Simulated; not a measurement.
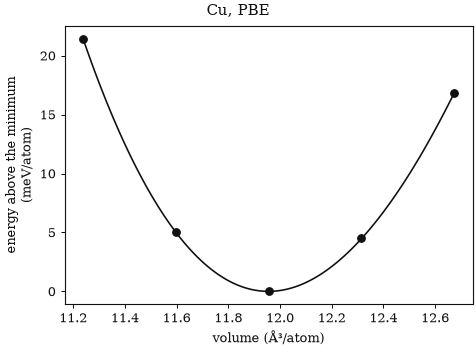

The picture above shows the energy above the minimum against volume for Cu, space group Fm-3m (No. 225).

The given structure:
```
Cu
1.0
     0.00000    1.81487    1.81487
     1.81487    0.00000    1.81487
     1.81487    1.81487    0.00000
Cu
1
Direct
  0.00000 0.00000 0.00000
```

Method: third-order Birch-Murnaghan fit to density functional energies at scaled volumes of the given relaxed cell, shape and atoms relaxed at each volume (as far as symmetry leaves them free); energies count from the fitted minimum; plane waves with PAW datasets, Γ-centred k mesh. Level: PBE, no spin polarisation.

wave cutoff 420 eV; k mesh 20×20×20; occupations Gaussian; smearing width 0.1 eV.

From this curve and the settings, what does the calculation give for the pressure at the same points?

The pressure falls from 10.19 GPa at volume 11.238 Å³/atom to −7.06 GPa at 12.673 Å³/atom, and changes sign near 11.96 Å³/atom.

| volume (Å³/atom) | pressure (GPa) |
| --- | --- |
| 11.238 | 10.19 |
| 11.597 | 4.64 |
| 11.956 | 0.01 |
| 12.314 | −3.85 |
| 12.673 | −7.06 |

Wall times, where recorded: PBE cell relaxation, 2.3 s on 4 threads of Intel Xeon 6975P-C (Granite Rapids); PBE single point (4 runs), 2.7 to 4 s each on one thread of Intel Xeon Platinum 8259CL (Skylake/Cascade Lake). This isn't a like-for-like benchmark. The hosts were shared, and the program was a development build.
